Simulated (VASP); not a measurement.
**Energy of Ca along an even scaling of the cell**

System: Ca (P6₃/mmc, 2 atoms in the cell).
Method: Kohn-Sham DFT of a periodic cell, PBE, VASP PAW PBE potentials, recommended, no spin polarisation (VASP 6.6.1).

The 7 runs differ only in the geometry, by an even scaling of the cell at fixed fractional positions. The structure derives from an entry of the Crystallography Open Database.

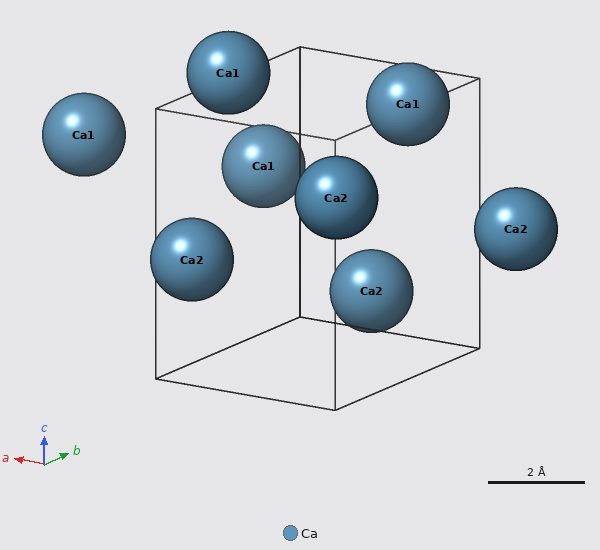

Figure 1. The structure of run 4 (spheres-only view of the cell of the calculation, repeated 2 × 2 × 1, seen at an oblique angle; atoms are numbered from 1 in the order of the input).

**INCAR of run 4**
```
SYSTEM = Ca
PREC = Accurate
ENCUT = 520
EDIFF = 1E-7
ISMEAR = -1
SIGMA = 0.05
LREAL = .FALSE.
LASPH = .TRUE.
NELM = 100
ALGO = Normal
ISIF = 2
LWAVE = .FALSE.
LCHARG = .FALSE.
GGA = PE
NBANDS = 17
```

**KPOINTS of run 4**
```
Automatic mesh
0
G
  8 8 4
  0 0 0
```

**POSCAR of run 4**
```
Ca
1.0
    3.9800000000      0.0000000000      0.0000000000
   -1.9900000000      3.4467811071      0.0000000000
    0.0000000000      0.0000000000      6.5200000000
Ca
2
Direct
    0.6666666667      0.3333333333      0.7500000000
    0.3333333333      0.6666666667      0.2500000000
```

Command:
```bash
cat potpaw_PBE.64/Ca_sv/POTCAR > POTCAR
mpirun -np 1 vasp_std > vasp.out
```

Run 2 has the same physical settings and fractional positions; its lattice vectors (Å) are:
```
   3.926210    0.000000    0.000000
  -1.963105    3.400197    0.000000
   0.000000    0.000000    6.431881
```

**Results, with one run withheld**

| run | volume per atom (Å³) | free energy per atom, from the lowest run given (meV) | pressure (GPa) |
| --- | --- | --- | --- |
| 1 | 42.038 | 0.00 | 0.17 |
| 2 | 42.932 | ? | ? |
| 3 | 43.827 | 1.82 | −0.53 |
| 4 | 44.721 | 5.50 | −0.83 |
| 5 | 45.616 | 10.83 | −1.11 |
| 6 | 46.510 | 17.64 | −1.37 |
| 7 | 47.405 | 25.79 | −1.60 |

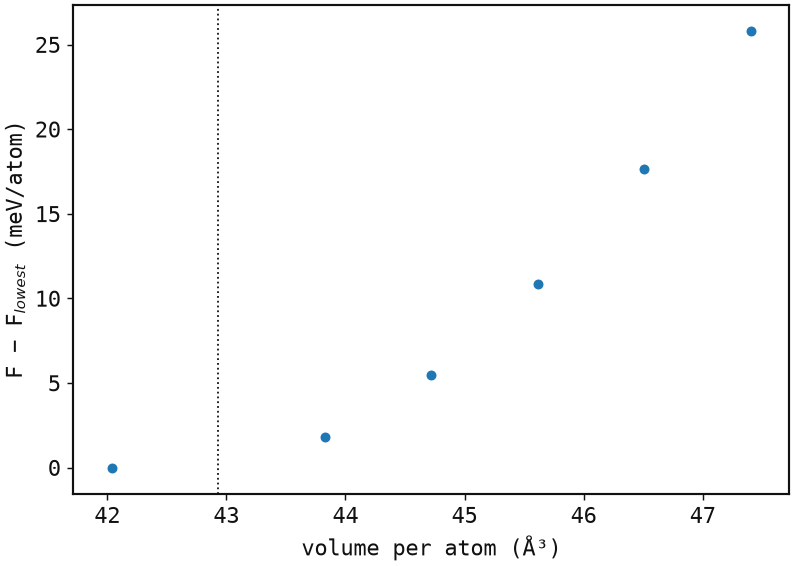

Figure 2. Free energy per atom of the runs given; the dotted line marks run 2.

Fit the runs given and predict run 2.

A cubic polynomial in V^(−2/3) (the Birch–Murnaghan form), fitted to the 6 runs given, misses them by at most 0.01 meV per atom. With x = V^(−2/3) − 0.07909 Å⁻², it reads F = 6.7694 − 4729.9 x + 7.9689e+05 x² − 1.9389e+06 x³ (meV per atom). At run 2 it gives −0.08 meV per atom, and the run itself gives −0.07. The slope of the fit gives a pressure −dF/dV of −0.17 GPa there, and the run prints −0.19 GPa. The fit has its minimum at 42.517 Å³ per atom, where V d²F/dV² gives 17.6 GPa. Cell shape and fractional positions are held, so this is the stiffness under even scaling; the relaxed bulk modulus wasn't computed.

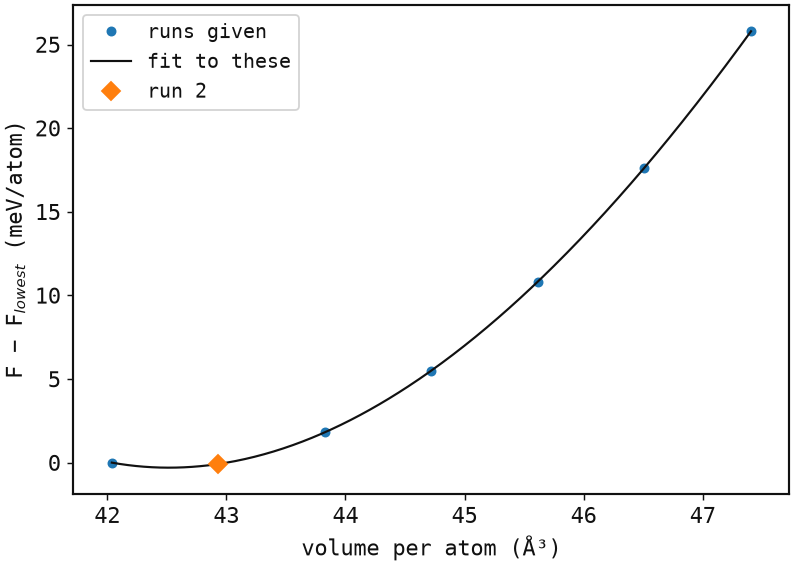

Figure 3. The fit and the withheld run.

**OSZICAR and lines of OUTCAR (run 2)**
```
N       E                     dE             d eps       ncg     rms          rms(c)
DAV:   1     0.169048899277E+03    0.16905E+03   -0.10201E+04  1020   0.106E+03
DAV:   2     0.552671326260E+01   -0.16352E+03   -0.16147E+03  1164   0.314E+02
DAV:   3    -0.354355784013E+01   -0.90703E+01   -0.89644E+01  1949   0.534E+01
DAV:   4    -0.386938207922E+01   -0.32582E+00   -0.32524E+00  1337   0.105E+01
DAV:   5    -0.388357995404E+01   -0.14198E-01   -0.14189E-01  1700   0.145E+00    0.308E+00
DAV:   6    -0.386880173068E+01    0.14778E-01   -0.25607E-02  1318   0.149E+00    0.188E+00
DAV:   7    -0.386528002006E+01    0.35217E-02   -0.34590E-02  1322   0.192E+00    0.132E-01
DAV:   8    -0.386448510227E+01    0.79492E-03   -0.36182E-03  1285   0.506E-01    0.222E-02
DAV:   9    -0.386451815384E+01   -0.33052E-04   -0.28786E-04  1861   0.755E-02    0.191E-02
DAV:  10    -0.386452398975E+01   -0.58359E-05   -0.32310E-05  1261   0.555E-02    0.100E-02
DAV:  11    -0.386452134028E+01    0.26495E-05   -0.35457E-06  1427   0.188E-02    0.372E-03
DAV:  12    -0.386452144917E+01   -0.10889E-06   -0.17392E-07  1135   0.305E-03    0.848E-04
DAV:  13    -0.386452163035E+01   -0.18118E-06   -0.51770E-08  1043   0.186E-03    0.300E-04
DAV:  14    -0.386452159573E+01    0.34619E-07   -0.16612E-08   850   0.888E-04
   1 F= -.38645216E+01 E0= -.38566010E+01  d E =-.158413E-01
[... from OUTCAR:]
  free energy    TOTEN  =        -3.86452160 eV
  energy without entropy =       -3.84868033  energy(sigma->0) =       -3.85660097
 E-fermi :   1.9287     XC(G=0):  -7.6824     alpha+bet : -6.9684
  free  energy   TOTEN  =        -3.8645215957 eV
  energy  without entropy=       -3.8486803345  energy(sigma->0) =       -3.85660097
```

Wall time of the runs with 2 atoms in the input: PBE single point, 29 s; PBE equation of state (6 runs), 34 to 39 s each. They ran on one MPI rank of Intel Xeon Platinum 8488C (Sapphire Rapids). Each time covers all that its run computed. The hosts were shared, so the times are rough.
